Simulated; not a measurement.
# Sr11Ti8BO28 (charge −1): single-point calculation (part 1 of 3)

System: Sr11Ti8BO28 (defect cell, 48 atoms in the cell, total charge −1).
Method: DFT PBE, scalar-relativistic, plane waves, PAW, spin-polarised.

The structure derives from an entry of the Crystallography Open Database.

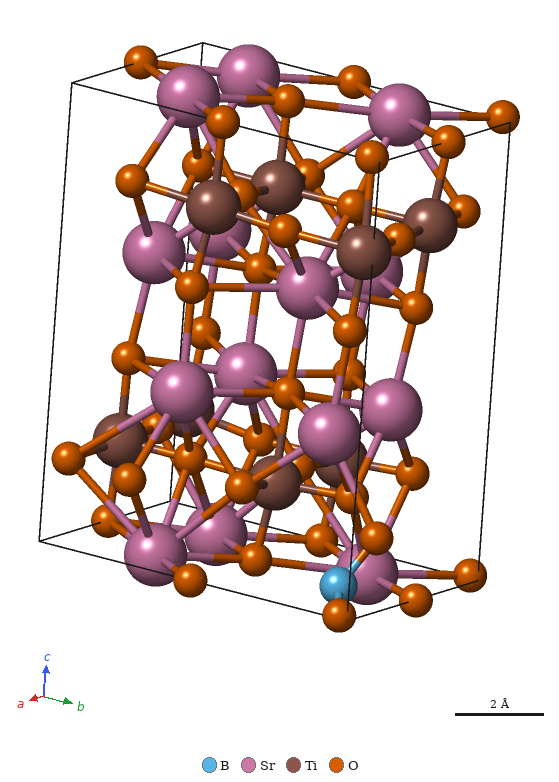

**Figure 1.** The input geometry (ball-and-stick view of the cell of the calculation, seen slightly off an axis). An atom can appear more than once, as a periodic image.

The input:
```yaml
crystal:
  lattice:
    - [0.0, -7.798, 0.0]
    - [-7.798, 0.0, 0.0]
    - [1.9495, 1.9495, -10.199995]
  atoms:
    - { symbol: B, position: [0.8321903457, 0.8971203716, 0.0442355191], spin: 0.15 }
    - { symbol: Sr, position: [0.7484932643, 0.2721313954, -0.0044306638] }
    - { symbol: Sr, position: [0.2505398802, 0.7463548386, -0.0059269116] }
    - { symbol: Sr, position: [0.2488397346, 0.2555647897, -0.0060461324] }
    - { symbol: Sr, position: [0.8362664413, 0.8351723423, 0.3655636335] }
    - { symbol: Sr, position: [0.8409929399, 0.3567138132, 0.3737481042] }
    - { symbol: Sr, position: [0.3518918694, 0.827665809, 0.3739447474] }
    - { symbol: Sr, position: [0.3542015731, 0.3571998924, 0.3713173882] }
    - { symbol: Sr, position: [0.6542685942, 0.6570837109, 0.6363372334] }
    - { symbol: Sr, position: [0.6558666162, 0.1605003771, 0.6276114757] }
    - { symbol: Sr, position: [0.1603899305, 0.6561595364, 0.6288555048] }
    - { symbol: Sr, position: [0.1593889748, 0.1617736233, 0.6342894219] }
    - { symbol: Ti, position: [0.9476111791, 0.9493088145, 0.7907411649] }
    - { symbol: Ti, position: [0.9488918356, 0.4596976139, 0.8045311372] }
    - { symbol: Ti, position: [0.4569561303, 0.953946398, 0.8072372159] }
    - { symbol: Ti, position: [0.4540482578, 0.4576066959, 0.8040282158] }
    - { symbol: Ti, position: [0.5511757952, 0.5551189803, 0.1845227466] }
    - { symbol: Ti, position: [0.5435880096, 0.0497313431, 0.1885201808] }
    - { symbol: Ti, position: [0.04882258, 0.5561917481, 0.1895524181] }
    - { symbol: Ti, position: [0.0666739471, 0.0609458602, 0.2147031955] }
    - { symbol: O, position: [-0.0301474213, -0.0377969995, 0.0024456271], spin: 0.2 }
    - { symbol: O, position: [0.0078949094, 0.4946936022, 0.0011665822], spin: 0.2 }
    - { symbol: O, position: [0.4816011171, 0.0037613859, 0.000124883], spin: 0.2 }
    - { symbol: O, position: [0.4887544045, 0.484945122, -0.0003625509], spin: 0.2 }
    - { symbol: O, position: [0.9011818474, 0.903217708, 0.6073864965] }
    - { symbol: O, position: [0.8977076386, 0.3881328356, 0.6131977412] }
    - { symbol: O, position: [0.3881752515, 0.8998436356, 0.612258529] }
    - { symbol: O, position: [0.4022808413, 0.3974585089, 0.610159699] }
    - { symbol: O, position: [0.5958116464, 0.5959245786, 0.3916724454] }
    - { symbol: O, position: [0.6136834175, 0.0854116489, 0.3804258463] }
    - { symbol: O, position: [0.0989512472, 0.5826722491, 0.3876159555] }
    - { symbol: O, position: [0.0782154045, 0.1013119571, 0.3913534013] }
    - { symbol: O, position: [0.6933238846, 0.9528374797, 0.7972529739], spin: 0.2 }
    - { symbol: O, position: [0.6972722577, 0.4399062615, 0.8042181547], spin: 0.2 }
    - { symbol: O, position: [0.1923263848, 0.949229998, 0.813755807] }
    - { symbol: O, position: [0.1977866624, 0.446710928, 0.8053179006] }
    - { symbol: O, position: [0.9498382869, 0.6936599957, 0.79315202], spin: 0.2 }
    - { symbol: O, position: [0.9501216837, 0.1950623357, 0.8158458264] }
    - { symbol: O, position: [0.4388029553, 0.6969126994, 0.8028095143], spin: 0.2 }
    - { symbol: O, position: [0.4441793761, 0.1974699961, 0.8056780495] }
    - { symbol: O, position: [0.7980412186, 0.5523385231, 0.1957474097], spin: 0.2 }
    - { symbol: O, position: [0.7949637858, -0.0083443971, 0.1610586961], spin: 0.2 }
    - { symbol: O, position: [0.297439659, 0.5228380754, 0.1928354612] }
    - { symbol: O, position: [0.2980244356, 0.0658805991, 0.1995315004] }
    - { symbol: O, position: [0.5211460035, 0.7922508263, 0.1921910711], spin: 0.2 }
    - { symbol: O, position: [0.5710212544, 0.2889340491, 0.1935005844] }
    - { symbol: O, position: [0.0749425942, 0.7981063375, 0.2051995204], spin: 0.2 }
    - { symbol: O, position: [0.0236882056, 0.2832972509, 0.1856395798] }
magnetization:
  spin_polarized: true
total_charge: -1
basis:
  ecutwfc: 420
  fft_grid_basis: typed
kpoints:
  mp_grid: { grid: [2, 2, 1] }
hamiltonian:
  xc: pbe
  pseudopotentials: { kind: paw }
scf:
  occupations: { method: gaussian, width: 0.05 }
output:
  forces: true
  stress: false
  eigenvalues: true
  bader: true
  write_density: true
  volumetric_format: npy
  populations: true
```

Launched with:
```bash
dft run input.yaml --threads 4 --pin off --max-ram 10240MiB --backend cpu --events-out ev --progress --plain --runs-dir out
```

What the program printed:
```
Engine: dft, aarch64-unknown-linux-gnu
Pseudopotentials: kind: paw
Pseudopotential: B, paw, valence charge 3, recommended cutoff 420 eV (normal), B.paw
Pseudopotential: Sr, paw, valence charge 10, recommended cutoff 420 eV (normal), Sr.paw
Pseudopotential: Ti, paw, valence charge 12, recommended cutoff 420 eV (normal), Ti.paw
Pseudopotential: O, paw, valence charge 6, recommended cutoff 420 eV (normal), O.paw
Functional definition: PBE
  parameter kappa = 0.804
  parameter beta = 0.06672455060314922
  exchange = pbe_x(kappa = kappa, mu = beta*pi^2/3)
  correlation = pbe_c(beta = beta)
Crystal: 48 atoms, lattice volume = 620.249 Å³
Basis set: ecut = 420 eV, 12085 PW (Γ), exchange–correlation on 108×108×144 points (8 copies of the dense FFT grid, shifted against one another)
Bands: 239, of which v1, the nominal top of the filled ones, is band 189 counted from 1 (188 counted from 0)
Symmetry: 1 space group operations
Space group: P1 (ITA 1), of the structure as read, at distance tolerance 8.5e-5 Å
Magnetic group: BNS 1.1 (UNI 1), of the structure as read, at distance tolerance 8.5e-5 Å
k-points: 4
Non-local potential: B, projectors of the file, l = 0: 2, l = 1: 2, l = 2: 1
Non-local potential: Sr, projectors of the file, l = 0: 3, l = 1: 2, l = 2: 2
Non-local potential: Ti, projectors of the file, l = 0: 3, l = 1: 2, l = 2: 3, l = 3: 1
Non-local potential: O, projectors of the file, l = 0: 2, l = 1: 2, l = 2: 1
PAW form: soft (Blöchl's): semilocal exchange-correlation on the pseudo side does not see the compensation charge
PAW one-centre angular grid: B, 110 points (default); XC on 64 Gauss nodes
PAW one-centre angular grid: Sr, 110 points (default); XC on 64 Gauss nodes
PAW one-centre angular grid: Ti, 590 points (default); XC on 64 Gauss nodes
PAW one-centre angular grid: O, 110 points (default); XC on 64 Gauss nodes
Initial density: superposition of atomic densities (chi_scale 0.1, normalization cell, long waves 12 % of neutral atoms scaled as one to the charged cell's electrons (reshape's long-wave potential 1.12 eV rms, cloud 2.61 Å wide))
Starting moments: Σ|m| = 2.55 μB on 13 of 48 sites
Initial wavefunctions: pseudopotential atomic-orbital guess
Functional: x = pbe(κ = 0.804, μ = 0.2195149727645171), c = pbe(β = 0.06672455060314922)
SCF iter   1: F=—  HF=-75089.673704 eV  |F-HF|=—  |Δ(HF+E_count)|=         —  Δρ=4.20e-2 (↑4.20e-2 ↓3.29e-2)  dr2=1.24e2  dr2_m=3.09e-1  M=0.031 μB ∫|m|=0.507 μB  β_m=0.30  ethr=3.10e-3  ⟨swp⟩=9.0  Hψ=10145  notcnv=0  defer=107
Mixer restart at iter 1: flushing history
preconditioner: auto → Resta (q_TF=auto, 2.512 Å⁻¹)  ε∞=4.9  [insulator: Δε(μ)=0.077 eV  Ē_g=12.854 eV  σ=0.050 eV  W_gap=0.72  n_scr=162 (ndim 8)  ℏωp=25.5 eV  f_vac=0.001  D(μ)=6.09/eV (n_scr^D=26)  ε∞_Penn≈4.9]
spin=Collinear: Resta preconditioning applied to the charge; magnetization (m = ρ↑ − ρ↓) channel mixes plain (no charge-response kernel on spin).
SCF iter   2: F=—  HF=-75071.715057 eV  |F-HF|=—  |Δ(HF+E_count)|=    1.80e1  Δρ=2.11e-2 (↑2.11e-2 ↓1.95e-2)  dr2=3.03e1  dr2_m=1.80e-1  M=0.036 μB ∫|m|=0.308 μB  β_m=0.42  ethr=3.10e-3  ⟨swp⟩=3.0  Hψ=3470  notcnv=0  defer=346
preconditioner: auto → Kerker (q_TF=auto, 2.512 Å⁻¹)  [metal: Δε(μ)=0.040 eV  Ē_g=12.935 eV  σ=0.050 eV  W_gap=0.43  n_scr=162 (ndim 8)  ℏωp=25.5 eV  f_vac=0.000  D(μ)=13.51/eV (n_scr^D=92)]
spin=Collinear: Kerker preconditioning applied to the charge; magnetization (m = ρ↑ − ρ↓) channel mixes plain (no charge-response kernel on spin).
SCF iter   3: F=—  HF=-75081.476972 eV  |F-HF|=—  |Δ(HF+E_count)|=    9.76e0  Δρ=1.50e-2 (↑1.38e-2 ↓1.50e-2)  dr2=6.61e0  dr2_m=1.10e-1  M=0.764 μB ∫|m|=0.844 μB  β_m=0.56  ethr=3.10e-3  ⟨swp⟩=3.8  Hψ=3036  notcnv=0  defer=336
SCF iter   4: F=—  HF=-75088.386757 eV  |F-HF|=—  |Δ(HF+E_count)|=    6.91e0  Δρ=1.03e-2 (↑1.03e-2 ↓7.92e-3)  dr2=1.98e0  dr2_m=1.14e-1  M=1.015 μB ∫|m|=1.065 μB  β_m=0.69  ethr=1.75e-3  ⟨swp⟩=3.1  Hψ=3697  notcnv=0  defer=330
SCF iter   5: F=—  HF=-75089.588103 eV  |F-HF|=—  |Δ(HF+E_count)|=    1.20e0  Δρ=5.18e-3 (↑5.18e-3 ↓4.59e-3)  dr2=6.91e-1  dr2_m=1.55e-2  M=1.000 μB ∫|m|=1.050 μB  β_m=0.81  ethr=5.25e-4  ⟨swp⟩=4.2  Hψ=3511  notcnv=0  defer=332
SCF iter   6: F=—  HF=-75089.661428 eV  |F-HF|=—  |Δ(HF+E_count)|=   7.33e-2  Δρ=3.11e-3 (↑3.04e-3 ↓3.11e-3)  dr2=3.13e-1  dr2_m=8.84e-4  M=1.003 μB ∫|m|=1.048 μB  β_m=0.74  ethr=1.83e-4  ⟨swp⟩=3.8  Hψ=3740  notcnv=0  defer=331
SCF iter   7: F=—  HF=-75089.637689 eV  |F-HF|=—  |Δ(HF+E_count)|=   2.37e-2  Δρ=1.53e-3 (↑1.53e-3 ↓1.39e-3)  dr2=9.32e-2  dr2_m=1.44e-3  M=1.001 μB ∫|m|=1.045 μB  β_m=0.75  ethr=8.27e-5  ⟨swp⟩=3.1  Hψ=3527  notcnv=0  defer=331
preconditioner: auto → Resta (q_TF=auto, 2.512 Å⁻¹)  ε∞=5.0  [insulator: Δε(μ)=0.188 eV  Ē_g=12.807 eV  σ=0.050 eV  W_gap=0.99  n_scr=162 (ndim 8)  ℏωp=25.5 eV  f_vac=0.015  D(μ)=0.29/eV (n_scr^D=0)  ε∞_Penn≈5.0]
spin=Collinear: Resta preconditioning applied to the charge; magnetization (m = ρ↑ − ρ↓) channel mixes plain (no charge-response kernel on spin).
SCF iter   8: F=—  HF=-75089.650264 eV  |F-HF|=—  |Δ(HF+E_count)|=   1.26e-2  Δρ=8.58e-4 (↑8.58e-4 ↓7.83e-4)  dr2=3.31e-2  dr2_m=2.33e-4  M=1.001 μB ∫|m|=1.044 μB  β_m=0.77  ethr=2.47e-5  ⟨swp⟩=2.2  Hψ=2688  notcnv=0  defer=326
SCF iter   9: F=—  HF=-75089.650627 eV  |F-HF|=—  |Δ(HF+E_count)|=   3.63e-4  Δρ=5.39e-4 (↑5.39e-4 ↓5.10e-4)  dr2=1.15e-2  dr2_m=3.79e-5  M=1.000 μB ∫|m|=1.043 μB  β_m=0.71  ethr=8.75e-6  ⟨swp⟩=2.1  Hψ=2646  notcnv=0  defer=326
SCF iter  10: F=—  HF=-75089.649264 eV  |F-HF|=—  |Δ(HF+E_count)|=   1.36e-3  Δρ=2.95e-4 (↑2.95e-4 ↓2.72e-4)  dr2=2.46e-3  dr2_m=5.83e-5  M=1.000 μB ∫|m|=1.043 μB  β_m=0.70  ethr=3.04e-6  ⟨swp⟩=2.4  Hψ=3570  notcnv=0  defer=325
SCF iter  11: F=—  HF=-75089.649317 eV  |F-HF|=—  |Δ(HF+E_count)|=   5.30e-5  Δρ=1.54e-4 (↑1.54e-4 ↓1.51e-4)  dr2=7.15e-4  dr2_m=7.19e-6  M=1.000 μB ∫|m|=1.043 μB  β_m=0.66  ethr=6.50e-7  ⟨swp⟩=2.0  Hψ=3439  notcnv=0  defer=325
SCF iter  12: F=—  HF=-75089.649309 eV  |F-HF|=—  |Δ(HF+E_count)|=   8.07e-6  Δρ=7.56e-5 (↑7.01e-5 ↓7.56e-5)  dr2=1.57e-4  dr2_m=9.82e-7  M=1.000 μB ∫|m|=1.042 μB  β_m=0.62  ethr=1.89e-7  ⟨swp⟩=2.0  Hψ=3255  notcnv=0  defer=325
SCF iter  13: F=—  HF=-75089.649325 eV  |F-HF|=—  |Δ(HF+E_count)|=   1.61e-5  Δρ=2.51e-5 (↑2.51e-5 ↓2.49e-5)  dr2=1.68e-5  dr2_m=3.72e-7  M=1.000 μB ∫|m|=1.042 μB  β_m=0.65  ethr=4.16e-8  ⟨swp⟩=2.2  Hψ=2574  notcnv=0  defer=325
SCF iter  14: F=—  HF=-75089.649349 eV  |F-HF|=—  |Δ(HF+E_count)|=   2.41e-5  Δρ=1.53e-5 (↑1.49e-5 ↓1.53e-5)  dr2=5.63e-6  dr2_m=6.19e-8  M=1.000 μB ∫|m|=1.042 μB  β_m=0.66  ethr=4.45e-9  ⟨swp⟩=2.5  Hψ=3430  notcnv=0  defer=325
SCF iter  15: F=—  HF=-75089.649351 eV  |F-HF|=—  |Δ(HF+E_count)|=   1.64e-6  Δρ=7.72e-6 (↑7.72e-6 ↓7.46e-6)  dr2=1.68e-6  dr2_m=1.25e-8  M=1.000 μB ∫|m|=1.042 μB  β_m=0.66  ethr=1.49e-9  ⟨swp⟩=2.0  Hψ=3408  notcnv=0  defer=325
SCF iter  16: F=—  HF=-75089.649351 eV  |F-HF|=—  |Δ(HF+E_count)|=   2.02e-7  Δρ=3.64e-6 (↑3.51e-6 ↓3.64e-6)  dr2=4.05e-7  dr2_m=1.75e-9  M=1.000 μB ∫|m|=1.042 μB  β_m=0.63  ethr=4.44e-10  ⟨swp⟩=2.0  Hψ=3407  notcnv=0  defer=325
SCF iter  17: F=—  HF=-75089.649351 eV  |F-HF|=—  |Δ(HF+E_count)|=   4.21e-8  Δρ=2.09e-6 (↑1.97e-6 ↓2.09e-6)  dr2=1.11e-7  dr2_m=3.93e-10  M=1.000 μB ∫|m|=1.042 μB  β_m=0.65  ethr=1.07e-10  ⟨swp⟩=2.0  Hψ=2704  notcnv=0  defer=325
SCF iter  18: F=-75089.649351 eV  HF=-75089.649351 eV  |F-HF|=8.27e-9  |Δ(HF+E_count)|=   4.89e-9  Δρ=9.63e-7 (↑9.63e-7 ↓9.33e-7)  dr2=3.03e-8  dr2_m=1.12e-10  M=1.000 μB ∫|m|=1.042 μB  ethr=2.65e-11  ⟨swp⟩=17.4  Hψ=11660  notcnv=0
SCF 1 converged in 18 iterations: F = -75089.649351 eV  dr2 = 3.03e-8
  greatest PAW one-centre occupation: 0.999 electrons in one spin orbital (limit 2), on the Ti atom at site 14 (counted from 0), in its partial waves of l = 0
```

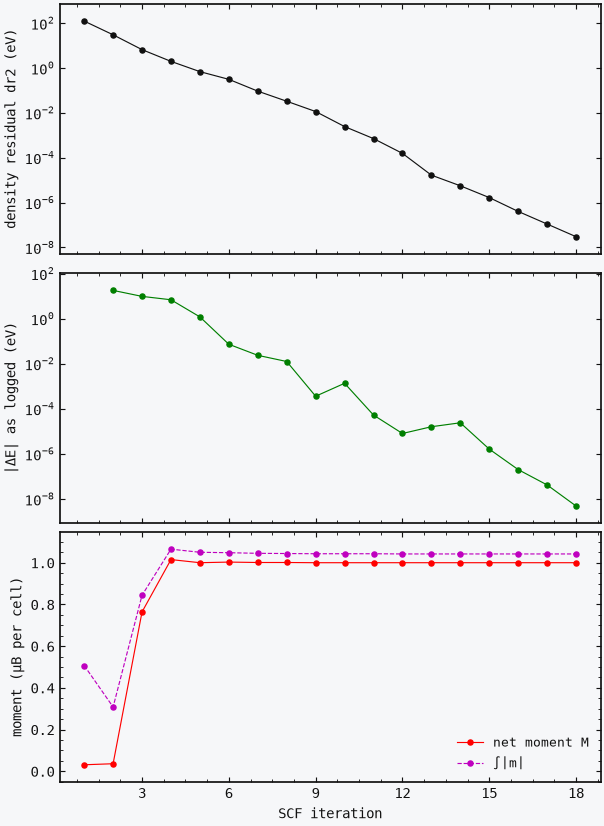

**Figure 2.** Convergence of the self-consistent field: density residual dr2, size of the energy change and magnetic moment against the SCF iteration. The residual falls at every step. The net moment goes from 0.0 to 1.0 μB per cell.

```
SCF converged after 18 iterations
Magnetization: 1.0001 μB (189.5001 up, 188.4999 down)
Absolute magnetization: 1.0453 μB (∫|ρ↑−ρ↓|, with the PAW one-centre terms)
Spin contamination: 0.0038 ħ² per cell (⟨S²⟩ above its minimum at these occupations)
Per-site moments (μB) at R_I (Å): [(0.15217950036960468, 0.5629571776078841), (0.0009100686410503993, 1.0627040003544654), (-0.0001435771685701461, 1.095765547032673), (0.0010650099623789133, 1.0615030125270393), (-8.311778697311781e-5, 1.0178631406860392), (0.0007504481723759109, 1.0116803979952784), (0.00036314205628293263, 1.0063171639830353), (6.620301085759965e-5, 1.007569478138066), (-8.864299512726522e-6, 1.0294634786306653), (0.0005551047066749733, 1.042821712720553), (0.0001950791104203421, 1.0159060667109885), (0.00010558487796065586, 1.0242655178662072), (0.004916739395341142, 0.7714671561153096), (3.92062037172532e-5, 0.7633322554337354), (0.0004895394934551643, 0.7695077338939541), (0.00033722348587014224, 0.7722635846620763), (-0.0002329026017093419, 0.7642375513632143), (0.015179552325098508, 0.7703387920677399), (0.0005913544282812108, 0.7717167120645356), (0.007189847765086878, 0.7507251811298893), (0.03179628182725106, 0.5629571776078841), (0.005037618506313999, 0.7942335289098444), (0.005596199693357632, 0.79412647328022), (0.0013956704342829448, 0.7834457426712881), (0.0004581171001639125, 0.7714671561153096), (-6.179190183661314e-5, 0.80871784223269), (0.00032508198253373445, 0.8230806545768615), (0.0001850020176527461, 0.816635331855252), (0.0002524263709553128, 0.872600774696487), (0.0013287715590524843, 0.8115358122699983), (0.0003156560937938628, 0.8366419380205635), (0.002200248938119854, 0.7507251811298893), (0.01172784162050213, 0.7695077338939541), (0.001577638105330528, 0.7843007506529913), (6.348276162562259e-6, 0.7749642029566728), (0.0001953488117398941, 0.8011111057724656), (0.0022811133606065203, 0.7633322554337354), (0.0003547530361882478, 0.7776233845916962), (0.0024380826820135596, 0.7722635846620763), (3.7833970400202165e-5, 0.7856285866923102), (0.00509816597772072, 0.7866838740835984), (0.030848061700384895, 0.575698922199453), (0.00011823189648073543, 0.8047433537333009), (0.0019017887676982003, 0.7595878165158602), (0.0007186949473632488, 0.7642375513632143), (0.0017418317209369658, 0.7703387920677399), (0.004553630944472204, 0.7717167120645356), (0.003947239324959252, 0.7574243410198925)]
Free energy (F): -75089.649351 eV
Harris-Foulkes:  -75089.649351 eV  (|F-HF|=8.27e-9)
Internal energy: -75089.649145 eV  (E = F + TS)
E sigma→0 (E₀):  -75089.649248 eV
Entropy (-TS):   -0.000205 eV (-0.004 meV/atom)
Fermi energy:    11.539055 eV
--- Per-component energies (eV) ---
  E_band       = -2061.654189
  E_kinetic    = 9903.924663
  E_local      = -25596.995530  (includes V_loc(G=0)·N_el)
  E_nonlocal   = 3606.816112
  E_hartree    = 9157.464189
  E_xc         = -4835.186181
  E_vxc        = -5499.948439  (∫ρ·V_xc dr)
  E_paw        = -42510.584634  (= ΣΔE_a)
  E_vpaw       = -2790.449465  (= ΣTr[D̂ρ^β])
  E_aug_tail   = 0.069440  (compensation charges beyond the density's cutoff)
  E_ewald      = -24815.157205
  E_smearing   = -0.000205  (= −TS)
  E_closure    = 0.000000  (closes the sum)
  E_deformation_potential = -19.289152  (in the stress; not in F)
  Σ components = -75089.649351   (vs F -75089.649351, Δ=0.00e0)
--- Forces (eV/Å), atoms counted from 1 ---
  atom   1  B      0.01685974     0.03245401    -0.06260859
  atom   2  Sr    -0.04627986     0.03216568     0.01725902
  atom   3  Sr     0.02618308    -0.02884817     0.03305175
  atom   4  Sr    -0.04380190    -0.03903882     0.01718099
  atom   5  Sr    -0.00117175     0.00630745     0.19529520
  atom   6  Sr     0.01740956     0.00666412     0.13835092
  atom   7  Sr    -0.00015416     0.00819657     0.19279313
  atom   8  Sr     0.01179928     0.00269156     0.15793095
  atom   9  Sr     0.01368950     0.01061843    -0.27051994
  atom  10  Sr     0.00145272     0.00352956    -0.19003080
  atom  11  Sr     0.00708900    -0.00055719    -0.20362569
  atom  12  Sr     0.00759676     0.00210256    -0.17030015
  atom  13  Ti     0.36294497     0.28820333    -0.13200852
  atom  14  Ti     0.47042171     0.14197451    -0.23121671
  atom  15  Ti     0.27157285     0.41962619    -0.17286116
  atom  16  Ti     0.43565247     0.31374729    -0.23229498
  atom  17  Ti     0.54072592     0.13941881     0.15124227
  atom  18  Ti     0.48890832     0.20179121     0.14254212
  atom  19  Ti     0.48230435     0.20199350     0.21753845
  atom  20  Ti     0.53631552     0.11679459     0.13450366
  atom  21  O     -0.02704187    -0.03813042    -0.02512384
  atom  22  O     -0.00585145    -0.00815584     0.02172821
  atom  23  O     -0.00099740     0.02220790     0.02126491
  atom  24  O     -0.00881672     0.00242521     0.03191146
  atom  25  O     -0.01803319    -0.01285994     0.34958497
  atom  26  O      0.02989587    -0.01063730     0.31074452
  atom  27  O     -0.01185954     0.02044783     0.30180899
  atom  28  O      0.02471438     0.01631284     0.30145366
  atom  29  O      0.01535707    -0.01434916    -0.22229649
  atom  30  O     -0.01799012    -0.01720124    -0.30817721
  atom  31  O      0.03061345     0.01202137    -0.25030258
  atom  32  O     -0.02688416     0.03491302    -0.33341930
  atom  33  O     -0.08845174    -0.20064862     0.07529936
  atom  34  O     -0.26756458    -0.12542904     0.10973713
  atom  35  O     -0.09836563    -0.21388672     0.00226819
  atom  36  O     -0.23340777    -0.11075360     0.08926130
  atom  37  O     -0.23301226    -0.03984097     0.07997097
  atom  38  O     -0.23663400    -0.05917921    -0.00131045
  atom  39  O     -0.18834052    -0.21860777     0.09085925
  atom  40  O     -0.21232153    -0.19205945     0.07001250
  atom  41  O     -0.27936856    -0.11407566    -0.15734432
  atom  42  O     -0.17286881    -0.08949718     0.04746296
  atom  43  O     -0.23480595    -0.08498289    -0.12123094
  atom  44  O     -0.19183880    -0.09781028     0.00700415
  atom  45  O     -0.22291028    -0.06754305    -0.07164047
  atom  46  O     -0.35572385    -0.08709357    -0.07102007
  atom  47  O     -0.21749951    -0.10783124    -0.08484170
  atom  48  O     -0.34948262    -0.05757856     0.00416152
  max |Σ_I F_I| component: 4.86e-5 eV/Å
--- Band table (eV; the first three rows and the last of 8) ---
```

Timing: the run behind this (48 atoms in its input) took 5 min on 4 threads of Arm Neoverse N1, with a peak memory of 3 GiB. The host was shared, so the time is rough. The program was a development build.
